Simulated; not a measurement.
Single-point calculation, with input and output: TiAu

System: TiAu (Amm2, 2 atoms in the cell).
Method: DFT r2SCAN, scalar-relativistic, plane waves, PAW, no spin polarisation.

The structure derives from an entry of the Crystallography Open Database. It belongs to a series of runs on one base structure; here: atom 2 (Au) moved by (-0.200, -0.200) A along y and z. Figures and captions count atoms from 1; the log counts them from 0 in places.

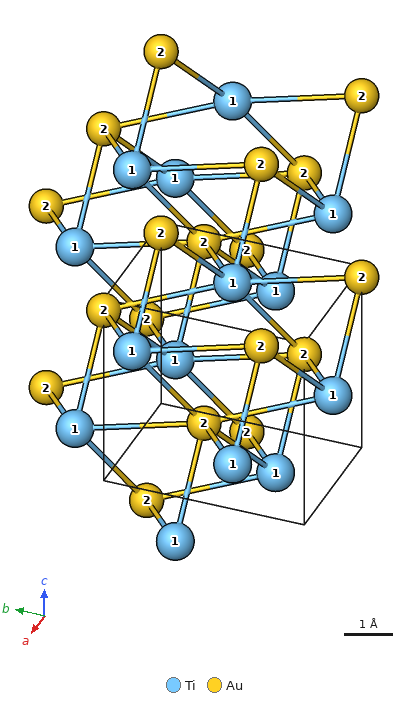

**Figure 1.** The input geometry (ball-and-stick view of the cell 2 times as large as that of the calculation, set on its symmetry axes, repeated 2 × 1 × 2, seen at an oblique angle; atoms are numbered from 1 in the order of the input). An atom can appear more than once, as a periodic image.

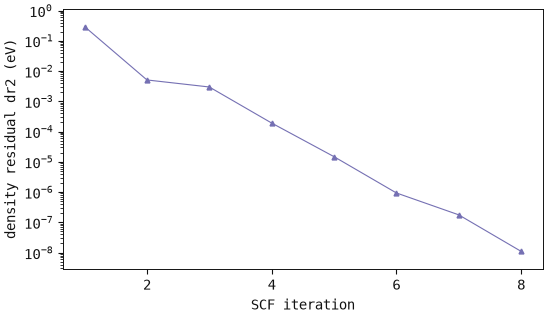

**Figure 2.** Convergence of the self-consistent field: density residual dr2 against the SCF iteration. The residual falls at every step.

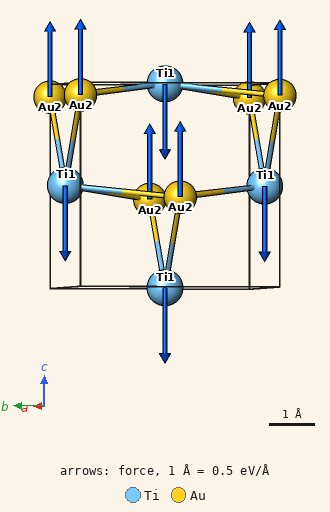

**Figure 3.** Forces on the atoms as blue arrows (ball-and-stick view of the cell 2 times as large as that of the calculation, set on its symmetry axes, seen at an oblique angle; atoms are numbered from 1 in the order of the input). The largest act on Au2 (0.86 eV/Å); Ti1 (0.86 eV/Å). The geometry is not a stationary point of this energy.

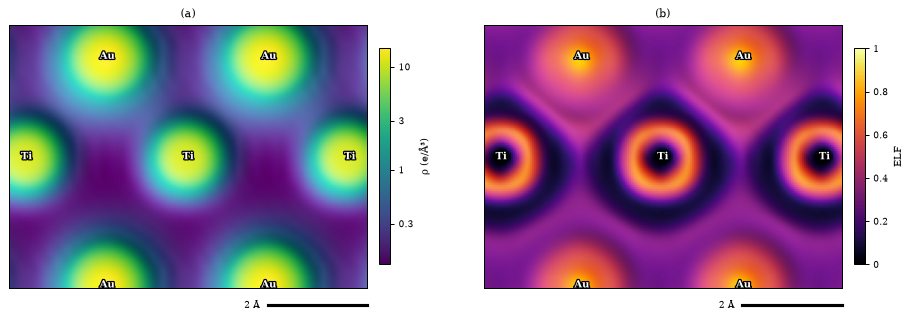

**Figure 4.** (a) valence electron density; (b) ELF on the (010) plane of the conventional cell. Ti–Au (2.59 Å): ρ is about 0.42 e/Å³ halfway; the ELF is about 0.35 at the midpoint; no shared electron pair. Away from the nuclei the density in this plane falls to 0.12 e/Å³ at its lowest. The strong features right at Ti and Au lie inside the PAW spheres (semicore, d or f shells) and say nothing about bonding. In a PAW calculation such maps are meaningful between the atoms, not at the nuclei.

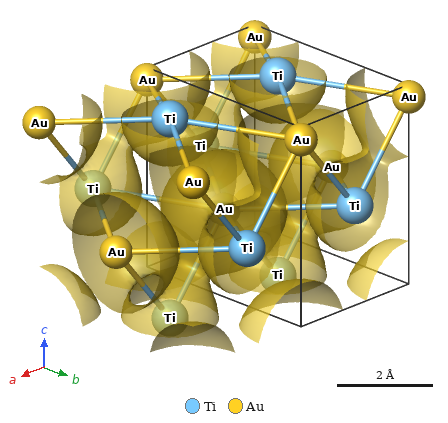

**Figure 5.** Isosurface of the valence electron density at 0.3 e/Å³ (yellow), seen at an oblique angle. Sticks mark near contacts. The outline is the cell set on symmetry axes. At this value the density is joined into chains; it holds about 85 % of the electrons treated as valence (semicore included). It is pinched off along the Ti–Au (2.83 Å) contacts. On the grid the lowest density along these lines, outside the cores, is 0.37 e/Å³ (Ti–Au, 2.59 Å) and 0.24 e/Å³ (Ti–Au, 2.83 Å).

The input that produced these results follows, with the program's output.

The input:
```yaml
crystal:
  lattice:
    - [3.254, 0.0, 0.0]
    - [0.0, 3.254, 0.0]
    - [0.0, 0.0, 3.254]
  atoms:
    - { symbol: Ti, position: [0.5, 0.5, 0.5] }
    - { symbol: Au, position: [0.0, -0.061462815, -0.061462815] }
basis:
  ecutwfc: 500
kpoints:
  mp_grid: { grid: [14, 14, 14] }
hamiltonian:
  xc: r2scan
scf:
  occupations: { method: gaussian, width: 0.15 }
output:
  forces: true
  stress: true
  eigenvalues: true
  write_density: true
  write_potential: true
  elf: true
  volumetric_format: npy
```

Launch command:
```bash
dft run input.yaml --threads 1 --pin off --max-ram 2560MiB --backend cpu --events-out ev --progress --plain --runs-dir out
```

Output:
```
Engine: dft, aarch64-unknown-linux-gnu
Pseudopotentials: kind: paw
Pseudopotential: Ti, paw, valence charge 12, recommended cutoff 500 eV (meta_gga), Ti.paw
Pseudopotential: Au, paw, valence charge 19, recommended cutoff 500 eV (meta_gga), Au.paw
Functional definition: r2SCAN
  parameter k0 = 0.174
  parameter k1 = 0.065
  parameter a1 = 4.9479
  exchange = r2scan_x(k0 = k0, k1 = k1, a1 = a1)
  correlation = r2scan_c
Crystal: 2 atoms, lattice volume = 34.455 Å³
Basis set: ecut = 500 eV, 895 PW (Γ), exchange–correlation on 96×96×96 points (64 copies of the dense FFT grid, shifted against one another)
Bands: 20, of which v1, the nominal top of the filled ones, is band 16 counted from 1 (15 counted from 0)
Symmetry: 4 space group operations
Space group: Amm2 (ITA 38), of the structure as read, at distance tolerance 3.3e-5 Å
k-points: 456 of 2744 (time reversal used)
Non-local potential: Ti, projectors of the file, l = 0: 3, l = 1: 2, l = 2: 3, l = 3: 1
Non-local potential: Au, projectors of the file, l = 0: 3, l = 1: 2, l = 2: 2, l = 3: 1
PAW form: soft (Blöchl's): semilocal exchange-correlation on the pseudo side does not see the compensation charge
PAW frozen core: Ti, regenerated for the run's functional (the file was generated under x = pbe(κ = 0.804, μ = 0.2195149727645171), c = pbe(β = 0.06672455060314922))
PAW frozen core: Au, regenerated for the run's functional (the file was generated under x = pbe(κ = 0.804, μ = 0.2195149727645171), c = pbe(β = 0.06672455060314922))
PAW one-centre angular grid: Ti, 590 points (default); XC on 160 Gauss nodes
PAW one-centre angular grid: Au, 590 points (default); XC on 160 Gauss nodes
Initial density: superposition of atomic densities (neutral atoms: chi_scale 0, normalization atom), corrected by the library's trained network
Initial wavefunctions: pseudopotential atomic-orbital guess
Functional: x = r2scan, c = r2scan; τ floored in thin density (d = 2e-4 eV/Å³)
SCF iter   1: F=—  HF=-15668.434249 eV  |F-HF|=—  |Δ(HF+E_count)|=         —  Δρ=2.33e-2  dr2=2.93e-1  dr2_τ=3.71e-2  ethr=1.77e-3  ⟨swp⟩=4.3  Hψ=33890  notcnv=0
preconditioner: auto → none  [metal: Δε(μ)=0.002 eV  Ē_g=6.749 eV  σ=0.150 eV  W_gap=0.01  n_scr=6 (ndim 8)  ℏωp=24.5 eV  f_vac=0.000  D(μ)=3.58/eV (n_scr^D=56)  sad-step TF]
SCF iter   2: F=—  HF=-15668.416036 eV  |F-HF|=—  |Δ(HF+E_count)|=   1.82e-2  Δρ=5.11e-3  dr2=5.07e-3  dr2_τ=7.67e-3  ethr=9.45e-4  ⟨swp⟩=2.0  Hψ=14576  notcnv=0
SCF iter   3: F=—  HF=-15668.420086 eV  |F-HF|=—  |Δ(HF+E_count)|=   4.05e-3  Δρ=3.54e-3  dr2=2.97e-3  dr2_τ=5.29e-4  ethr=1.64e-5  ⟨swp⟩=2.1  Hψ=14433  notcnv=0
SCF iter   4: F=—  HF=-15668.421021 eV  |F-HF|=—  |Δ(HF+E_count)|=   9.35e-4  Δρ=9.69e-4  dr2=1.91e-4  dr2_τ=3.84e-5  ethr=9.58e-6  ⟨swp⟩=3.0  Hψ=16828  notcnv=0
SCF iter   5: F=—  HF=-15668.421069 eV  |F-HF|=—  |Δ(HF+E_count)|=   4.83e-5  Δρ=3.92e-4  dr2=1.48e-5  dr2_τ=2.72e-6  ethr=6.17e-7  ⟨swp⟩=3.0  Hψ=17048  notcnv=0
SCF iter   6: F=—  HF=-15668.421086 eV  |F-HF|=—  |Δ(HF+E_count)|=   1.62e-5  Δρ=8.67e-5  dr2=9.36e-7  dr2_τ=6.69e-8  ethr=4.76e-8  ⟨swp⟩=2.0  Hψ=15796  notcnv=0
SCF iter   7: F=—  HF=-15668.421087 eV  |F-HF|=—  |Δ(HF+E_count)|=   1.01e-6  Δρ=3.19e-5  dr2=1.77e-7  dr2_τ=1.17e-8  ethr=3.23e-10  ⟨swp⟩=9.3  Hψ=62375  notcnv=0
SCF iter   8: F=-15668.421087 eV  HF=-15668.421087 eV  |F-HF|=6.13e-9  |Δ(HF+E_count)|=   1.06e-7  Δρ=5.59e-6  dr2=1.10e-8  dr2_τ=2.36e-9  ethr=3.23e-10  ⟨swp⟩=8.0  Hψ=52888  notcnv=0
SCF 1 converged in 8 iterations: F = -15668.421087 eV  dr2 = 1.10e-8
  greatest PAW one-centre occupation: 1.003 electrons in one spin orbital (limit 2), on the Au atom at site 1 (counted from 0), in its partial waves of l = 0
SCF converged after 8 iterations
Free energy (F): -15668.421087 eV
Harris-Foulkes:  -15668.421087 eV  (|F-HF|=6.13e-9)
Internal energy: -15668.379891 eV  (E = F + TS)
E sigma→0 (E₀):  -15668.400489 eV
Entropy (-TS):   -0.041196 eV (-20.598 meV/atom)
Fermi energy:    17.333639 eV
--- Per-component energies (eV) ---
  E_band       = -434.273729
  E_kinetic    = 876.620277
  E_local      = -2698.613849  (includes V_loc(G=0)·N_el)
  E_nonlocal   = 79.123681
  E_hartree    = 1136.166853
  E_xc         = -312.442023
  E_vxc        = -442.529589  (∫ρ·V_xc dr)
  E_paw        = -10785.444086  (= ΣΔE_a)
  E_vpaw       = -552.006361  (= ΣTr[D̂ρ^β])
  E_aug_tail   = 0.000828  (compensation charges beyond the density's cutoff)
  E_vtau       = 30.800083  (kinetic-family band-sum trace: ∫τ·v_τ [+ j·A + Jᵃ·Aᵃ] dr)
  E_ewald      = -3963.361792
  E_core_change = -0.429781  (= ΣΔE_core)
  E_smearing   = -0.041196  (= −TS)
  E_closure    = 0.000000  (closes the sum)
  Σ components = -15668.421087   (vs F -15668.421087, Δ=0.00e0)
--- Forces (eV/Å), atoms counted from 1 ---
  atom   1  Ti     0.00000000    -0.60904622    -0.60904622
  atom   2  Au     0.00000000     0.60914747     0.60914747
  max |Σ_I F_I| component: 1.01e-4 eV/Å
--- Stress (GPa, compression-positive) ---
        2.678027       0.000000       0.000000
        0.000000       1.232289       1.972606
       -0.000000       1.972606       1.232289
  P = ⅓ Tr σ = 1.7142 GPa (17.142 kbar)
--- Band table (eV; the first three rows and the last of 456) ---
  k-point 0: bands = ["-91.2734", "-42.5846", "-42.0879", "-42.0729", "-42.0415", "-17.7339", "-17.7058", "-17.6550", "8.1861", "10.5907", "10.6946", "12.4577", "12.6646", "12.6811", "17.4198", "17.6630", "19.2842", "19.3291", "19.4362", "24.3689"]
  k-point 1: bands = ["-91.2734", "-42.5853", "-42.0877", "-42.0729", "-42.0414", "-17.7336", "-17.7092", "-17.6578", "8.2794", "10.6200", "10.7413", "12.4511", "12.6389", "12.6745", "17.4135", "17.6312", "19.1968", "19.2404", "19.3798", "24.1587"]
  k-point 2: bands = ["-91.2733", "-42.5872", "-42.0874", "-42.0731", "-42.0415", "-17.7327", "-17.7211", "-17.6634", "8.5509", "10.6939", "10.8908", "12.4220", "12.5672", "12.6676", "17.3539", "17.5655", "18.9092", "19.0103", "19.3096", "22.9917"]
  k-point 455: bands = ["-91.2715", "-42.5462", "-42.1099", "-42.1075", "-42.0659", "-17.8366", "-17.8092", "-17.7581", "11.2076", "11.2203", "11.2254", "13.6577", "13.6810", "15.2345", "15.3660", "15.4303", "19.6594", "19.6775", "19.8344", "23.8863"]
```

Key numbers:

- outcome: converged
- space group (tolerance 0.01 Å): Amm2 (38)
- electrons treated: 31
- free energy: −15668.4211 eV
- Fermi energy: 17.334 eV
- gap on the k-point mesh: none (metallic)
- pressure: 1.71 GPa
- largest force (length of the vector): 0.861 eV/Å
- hardware: 1 thread of Arm Neoverse V2, 24 GiB of memory available, shared host
- wall time: 79 s
- peak memory: 0.69 GiB

Notes:

Spin–orbit coupling is left out, which matters for Au.
